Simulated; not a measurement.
## Electronic structure of VS$_{2}$ in real space

The calculation's input:

```
crystal:
  lattice:
    - [3.133956439, 0.0, 0.0]
    - [-1.5669782195, 2.7140858905, 0.0]
    - [0.0, 0.0, 12.5338031148]
  atoms:
    - { symbol: V, position: [0.0, 0.0, 0.0], spin: 2.0 }
    - { symbol: V, position: [0.0, 0.0, 0.5], spin: 2.0 }
    - { symbol: S, position: [0.3333333333, 0.6666666667, 0.8824884229] }
    - { symbol: S, position: [0.3333333333, 0.6666666667, 0.6175115771] }
    - { symbol: S, position: [0.6666666667, 0.3333333333, 0.1175115771] }
    - { symbol: S, position: [0.6666666667, 0.3333333333, 0.3824884229] }
basis:
  ecutwfc: 500
kpoints:
  mp_grid: { grid: [12, 12, 4] }
  band_path:
    path:
      - [[0.0, 0.0, 0.0], [0.5, 0.0, 0.0], [0.33333333, 0.33333333, 0.0], [0.0, 0.0, 0.0], [0.0, 0.0, 0.5], [0.5, 0.0, 0.5], [0.33333333, 0.33333333, 0.5], [0.0, 0.0, 0.5]]
      - [[0.5, 0.0, 0.5], [0.5, 0.0, 0.0]]
      - [[0.33333333, 0.33333333, 0.5], [0.33333333, 0.33333333, 0.0]]
    npoints: 14
hamiltonian:
  xc: r2scan
scf:
  occupations: { method: gaussian, width: 0.1 }
  n_extra_bands: 15
output:
  forces: true
  stress: true
  eigenvalues: true
  populations: true
  dos: { projected: true, de: 0.02, nscf_kmesh: { grid: [18, 18, 6] } }
  bader: true
  write_density: true
  write_potential: true
  elf: true
  volumetric_format: npy
magnetization:
  spin_polarized: true
```

Command:

```sh
dft run input.yaml --threads 1 --pin off --max-ram 2560MiB --backend cpu --events-out ev --progress --plain --runs-dir out
```

Below, planes, directions and counts refer to the conventional cell (a = 3.13 Å, b = 3.13 Å, c = 12.53 Å, α = 90.00°, β = 90.00°, γ = 120.00°).

Space group P6₃/mmc; a cell that goes back to a database of computed crystals (as listed there, or changed since), not necessarily the ambient phase; computed pressure about 4 GPa in this cell; spin-polarised.

Computed with DFT r2SCAN, scalar-relativistic, plane waves, PAW.

The density is the valence pseudo-density of a PAW calculation; it isn't the true density close to the nuclei.

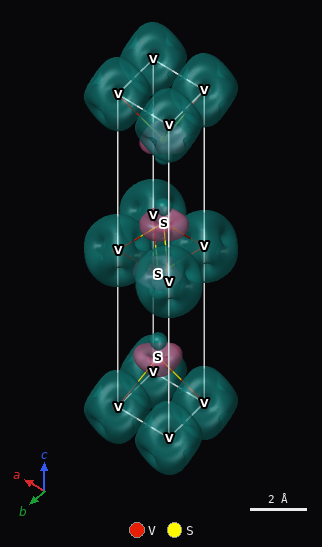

Figure 1. Isosurfaces of the magnetisation density (up minus down) at +0.02 (teal) and −0.02 e/Å³ (pink), seen at an oblique angle. Sticks mark near contacts.

> Which atoms carry the moments, and with what signs?

The largest spin moments sit on V: +0.7 μB (×2) in one cell of 6 atoms, with smaller moments on S (up to −0.06 μB): parallel moments (a ferromagnetic arrangement) in this solution. The cell of the calculation (6 atoms) carries 1.5 μB of net spin moment.

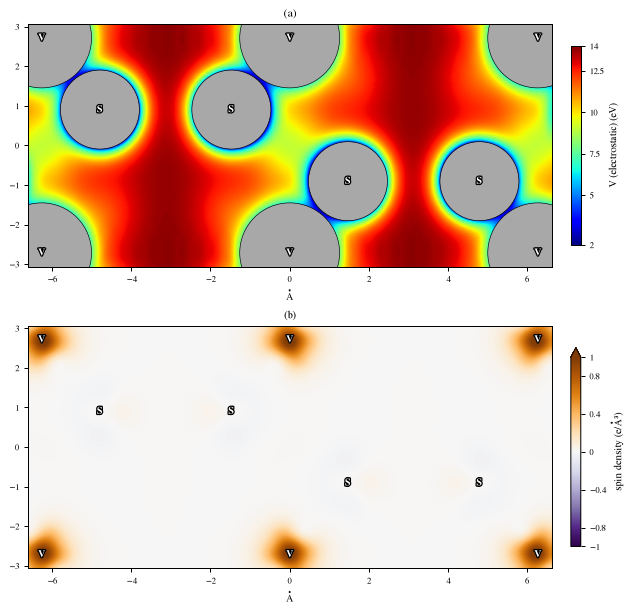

Figure 2. (a) electrostatic potential energy of an electron; (b) spin density (up minus down) on the (110) plane of the conventional cell. Grey discs cover the atomic cores in the potential map.

> What does the map show?

- The plane passes through V and S nuclei.
- Outside the cores the potential energy rises away from the atoms and is highest about 2.4 Å from the nearest atoms; its zero is arbitrary.

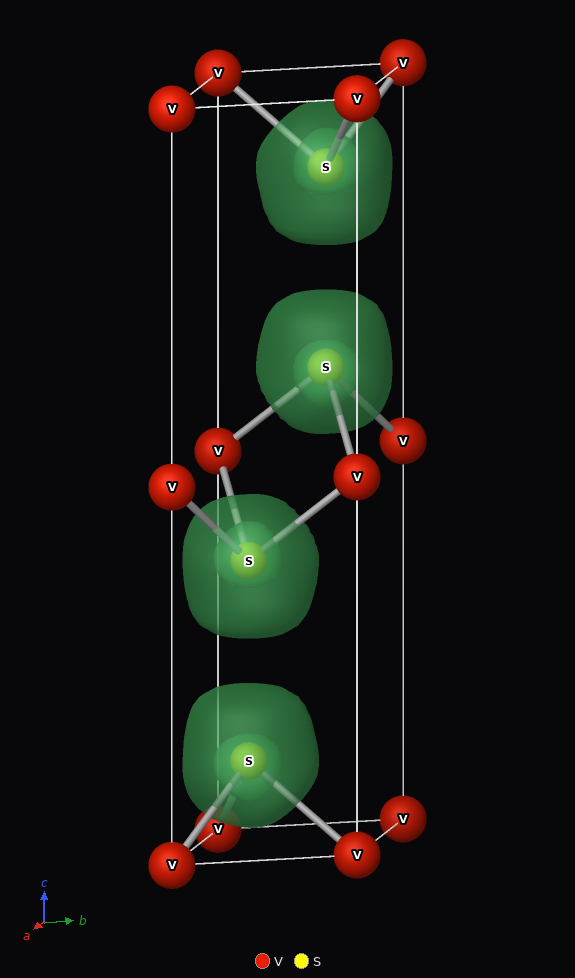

Figure 3. Isosurface of the electron localisation function at 0.7 (green), seen slightly off an axis. Core shells and regions of very low density are left out. Sticks mark near contacts.

> Where are the electrons localised?

At this value the surface marks out four regions wrapped around S (the valence shell of each), counted in one cell of 6 atoms. Any copies at cell faces, edges or corners count once. Profiles from the grid: V–S (2.33 Å): the ELF peaks at about 0.85 in the valence shell of S, 0.8 Å from its nucleus, and is about 0.50 at the midpoint.

> Does the calculation make it a metal, or give it a gap?

It has no gap at the Fermi level in this calculation; for some compounds with open d or f shells that is a failure of the functional, or of the magnetic order tried, and not a property.

> Which way does charge flow, and how much by Bader's partition?

Electrons move from V towards S. Bader charges: V +1.54 and S −0.77 e.

Run time: the r2SCAN single point behind this (6 atoms in its input) needed 2.6 min of wall time on one thread of Intel Xeon 6975P-C (Granite Rapids), with a peak memory of 1.1 GiB. The host was shared, so the time is rough. The program was a development build.
